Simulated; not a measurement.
**A series of single points on SiO₂**

System: SiO₂ (Ama2, 12 atoms in the cell).
Method: Kohn-Sham DFT of a periodic cell, PBE, built-in PAW, no spin polarisation.

The 5 runs differ only in the geometry, by an even scaling of the cell at fixed fractional positions. The structure derives from a Materials Project entry.

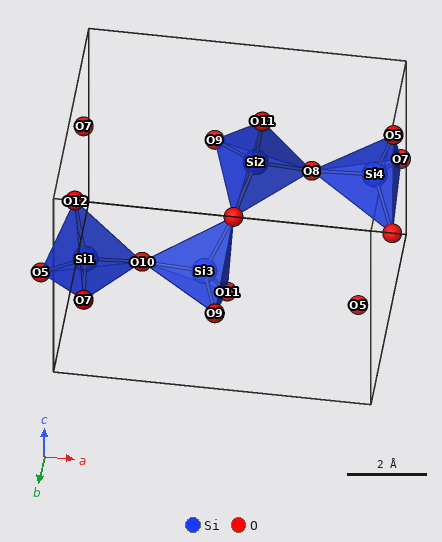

Figure 1. The structure of run 3 (polyhedral view of the cell of the calculation, seen at an oblique angle; polyhedra are completed across the faces of the cell; atoms are numbered from 1 in the order of the input).

**Input of run 3**
```yaml
crystal:
  lattice:
    - [8.2215076177, 0.0, 0.0]
    - [0.0, 4.3747777641, 2.4643637903]
    - [0.0, -4.3747777641, 2.4643637903]
  atoms:
    - { symbol: Si, position: [0.06267094, 0.65976343, 0.33132652] }
    - { symbol: Si, position: [0.56267094, 0.33132652, 0.65976343] }
    - { symbol: Si, position: [0.43732906, 0.65976343, 0.33132652] }
    - { symbol: Si, position: [0.93732906, 0.33132652, 0.65976343] }
    - { symbol: O, position: [0.95668027, 0.96807212, 0.53467447] }
    - { symbol: O, position: [0.5, 0.39658322, 0.39658322] }
    - { symbol: O, position: [0.04331973, 0.53467447, 0.96807212] }
    - { symbol: O, position: [0.75, 0.42638748, 0.73876801] }
    - { symbol: O, position: [0.45668027, 0.53467447, 0.96807212] }
    - { symbol: O, position: [0.25, 0.73876801, 0.42638748] }
    - { symbol: O, position: [0.54331973, 0.96807212, 0.53467447] }
    - { symbol: O, position: [0.0, 0.39658322, 0.39658322] }
hamiltonian:
  xc: pbe
  pseudopotentials: { kind: paw }
kpoints:
  mp_grid: { grid: [4, 6, 6] }
scf:
  occupations: { method: fermi_dirac, width: 0.05 }
output:
  forces: true
  stress: true
  eigenvalues: true
```

Command:
```bash
dft run input.yaml --threads 4 --pin off --max-ram 11264MiB --backend cpu --events-out ev --progress --plain --runs-dir out
```

Lattice vectors (Å) and fractional positions of run 3:
```
   8.221508    0.000000    0.000000
   0.000000    4.374778    2.464364
   0.000000   -4.374778    2.464364
Si  0.062671  0.659763  0.331327
Si  0.562671  0.331327  0.659763
Si  0.437329  0.659763  0.331327
Si  0.937329  0.331327  0.659763
O   0.956680  0.968072  0.534674
O   0.500000  0.396583  0.396583
O   0.043320  0.534674  0.968072
O   0.750000  0.426387  0.738768
O   0.456680  0.534674  0.968072
O   0.250000  0.738768  0.426387
O   0.543320  0.968072  0.534674
O   0.000000  0.396583  0.396583
```

Run 2 differs from it as follows:
```diff
-    - [8.2215076177, 0.0, 0.0]
-    - [0.0, 4.3747777641, 2.4643637903]
-    - [0.0, -4.3747777641, 2.4643637903]
+    - [8.1651941544, 0.0, 0.0]
+    - [0.0, 4.3448125924, 2.4474840565]
+    - [0.0, -4.3448125924, 2.4474840565]
```

**Results, with one run withheld**

```csv
run,volume per atom (Å³),"free energy per atom, from the lowest run given (meV)",pressure (GPa),gap on the mesh (eV)
1,14.170,61.93,16.38,6.10
2,14.471,?,?,?
3,14.773,16.47,8.05,5.91
4,15.074,4.76,4.46,5.80
5,15.677,0.00,−1.73,5.58
```

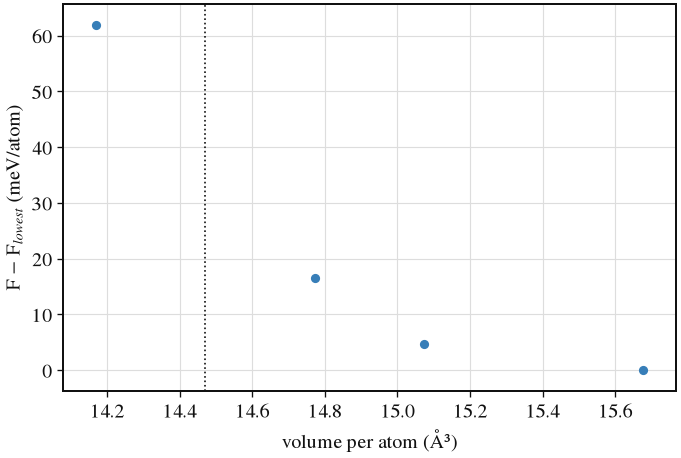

Figure 2. Free energy per atom of the runs given; the dotted line marks run 2.

Estimate the energy of run 2 from the others.

A quadratic polynomial in V^(−2/3) (the Birch–Murnaghan form), fitted to the 4 runs given, misses them by under 0.01 meV per atom. With x = V^(−2/3) − 0.16510 Å⁻², it reads F = 10.439 + 5424.5 x + 6.4363e+05 x² (meV per atom). At run 2 it gives 35.32 meV per atom, and the run itself gives 35.30. The slope of the fit gives a pressure −dF/dV of 12.02 GPa there, and the run prints 12.01 GPa. The fit has its minimum at 15.496 Å³ per atom, where V d²F/dV² gives 153 GPa. Cell shape and fractional positions are held, so this is the stiffness under even scaling; the relaxed bulk modulus wasn't computed. The gap on the mesh goes, without turning, from 6.10 eV in run 1 to 5.58 eV in run 5; run 2 has 6.00 eV. These are gaps of this functional on this mesh, which can miss the band edges; they aren't the measured gap.

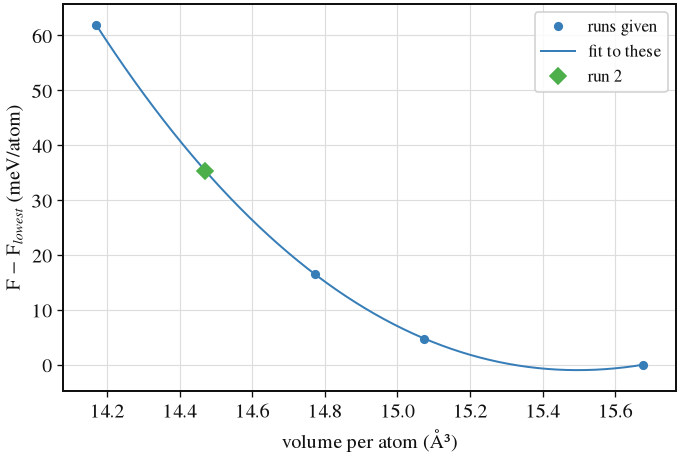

Figure 3. The fit and the withheld run.

**Output, shortened to warnings, some set-up lines, iterations and results (run 2)**
```
Basis set: ecut = 420 eV, 3389 PW (Γ), exchange–correlation on 120×72×72 points (8 copies of the dense FFT grid, shifted against one another)
Symmetry: 4 space group operations
k-points: 39 of 144 (time reversal used)
Initial density: superposition of atomic densities (neutral atoms: chi_scale 0, normalization atom), corrected by the library's trained network
[...]
SCF iter   1: F=—  HF=-7095.956077 eV  |F-HF|=—  |Δ(HF+E_count)|=         —  Δρ=9.91e-4  dr2=4.82e-4  ethr=1.77e-3  ⟨swp⟩=7.2  Hψ=9210  notcnv=0  defer=60
SCF iter   2: F=—  HF=-7095.959274 eV  |F-HF|=—  |Δ(HF+E_count)|=   3.20e-3  Δρ=5.59e-4  dr2=1.72e-4  ethr=7.53e-7  ⟨swp⟩=2.8  Hψ=3400  notcnv=0  defer=123
SCF iter   3: F=—  HF=-7095.960334 eV  |F-HF|=—  |Δ(HF+E_count)|=   1.06e-3  Δρ=2.43e-4  dr2=7.04e-5  ethr=2.68e-7  ⟨swp⟩=2.0  Hψ=2764  notcnv=0  defer=25
SCF iter   4: F=—  HF=-7095.960454 eV  |F-HF|=—  |Δ(HF+E_count)|=   1.20e-4  Δρ=5.08e-5  dr2=3.26e-6  ethr=1.10e-7  ⟨swp⟩=2.0  Hψ=2501  notcnv=0  defer=25
SCF iter   5: F=—  HF=-7095.960458 eV  |F-HF|=—  |Δ(HF+E_count)|=   3.28e-6  Δρ=1.99e-5  dr2=6.11e-7  ethr=5.09e-9  ⟨swp⟩=2.5  Hψ=2821  notcnv=0  defer=25
SCF iter   6: F=—  HF=-7095.960459 eV  |F-HF|=—  |Δ(HF+E_count)|=   9.19e-7  Δρ=1.41e-5  dr2=2.56e-7  ethr=9.55e-10  ⟨swp⟩=2.0  Hψ=2675  notcnv=0  defer=25
SCF iter   7: F=-7095.960459 eV  HF=-7095.960459 eV  |F-HF|=6.05e-9  |Δ(HF+E_count)|=   2.70e-8  Δρ=2.77e-6  dr2=8.32e-9  ethr=1.56e-10  ⟨swp⟩=7.5  Hψ=7975  notcnv=0
SCF 1 converged in 7 iterations: F = -7095.960459 eV  dr2 = 8.32e-9
SCF converged after 7 iterations
Free energy (F): -7095.960459 eV
Harris-Foulkes:  -7095.960459 eV  (|F-HF|=6.05e-9)
Internal energy: -7095.960459 eV  (E = F + TS)
E sigma→0 (E₀):  -7095.960459 eV
Fermi energy:    4.215358 eV
--- Per-component energies (eV) ---
  E_band       = -366.534904
  E_kinetic    = 1623.447590
  E_local      = -4719.855671  (includes V_loc(G=0)·N_el)
  E_nonlocal   = 485.096744
  E_hartree    = 1753.261915
  E_xc         = -820.377430
  E_vxc        = -952.558688  (∫ρ·V_xc dr)
  E_paw        = -3327.600865  (= ΣΔE_a)
  E_vpaw       = -309.205962  (= ΣTr[D̂ρ^β])
  E_aug_tail   = 0.021034  (compensation charges beyond the density's cutoff)
  E_ewald      = -2089.953776
  E_smearing   = -0.000000  (= −TS)
  E_closure    = 0.000000  (closes the sum)
  Σ components = -7095.960459   (vs F -7095.960459, Δ=0.00e0)
--- Forces (eV/Å), atoms counted from 1 ---
  atom   1  Si     0.00682939    -0.00317796     0.00211591
  atom   2  Si     0.00682939     0.00317796     0.00211591
  atom   3  Si    -0.00682939    -0.00317796     0.00211591
  atom   4  Si    -0.00682939     0.00317796     0.00211591
  atom   5  O     -0.55857871    -0.47198958     0.04407660
  atom   6  O      0.00000000     0.00000000    -0.76914646
  atom   7  O      0.55857871     0.47198958     0.04407660
  atom   8  O      0.00000000     0.10551542     0.67676666
  atom   9  O     -0.55857871     0.47198958     0.04407660
  atom  10  O      0.00000000    -0.10551542     0.67676666
  atom  11  O      0.55857871    -0.47198958     0.04407660
  atom  12  O      0.00000000     0.00000000    -0.76914646
  max |Σ_I F_I| component: 1.04e-5 eV/Å
--- Stress (GPa, compression-positive) ---
       12.007819       0.000000       0.000000
        0.000000      11.845030       0.000000
        0.000000       0.000000      12.171440
  P = ⅓ Tr σ = 12.0081 GPa (120.081 kbar)
```

Time and hardware: 5 timed runs behind this (PBE single point; inputs of 12 atoms) needed 5.1 to 5.9 s of wall time each (median 5.2 s), on 4 threads of Arm Neoverse V2. The hosts were shared, so the times are rough. The program was a development build.
